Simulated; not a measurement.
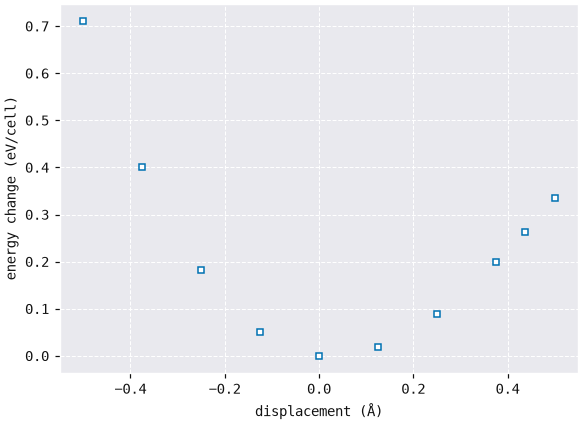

Plotted: energy change against displacement.

Method: all atoms of one element of a crystal moved along a line, all else fixed, by plane-wave density functional theory with PAW datasets, free energies less that of the undisturbed cell, pressure positive in compression; scalar-relativistic. Level: r2SCAN, no spin polarisation.

For which of these solids was it computed?
A. KTaO₃, Pm-3m (No. 221), 12.7 Å³/atom, moved element Ta, direction [-1.0, 0.0, 0.0]
B. MgAu, Pm-3m (No. 221), 17.3 Å³/atom, moved element Au, direction [-1.0, 0.0, 0.0]
C. CaGaSiH, P3m1 (No. 156), 17.3 Å³/atom, moved element Si, direction [0.0, 0.0, 1.0]

C, CaGaSiH: energy change from 0.0000 eV/cell to 0.7114 eV/cell. The others give: MgAu, energy change from 0.0000 eV/cell to 0.0670 eV/cell; KTaO₃, energy change from 0.0000 eV/cell to 0.5922 eV/cell.

For CaGaSiH, limits of the calculation: reference crystal is not relaxed.

For KTaO₃, limits of the calculation: reference crystal is not relaxed.

For MgAu, limits of the calculation: reference crystal is not relaxed.

Time and hardware: 27 of the runs behind this (r2SCAN single point; inputs of 2 to 5 atoms) took 7.1 to 73 s of wall time each (median 46 s), on one thread of various Arm Neoverse processors. The hosts were shared, so the times are rough. The program was a development build.
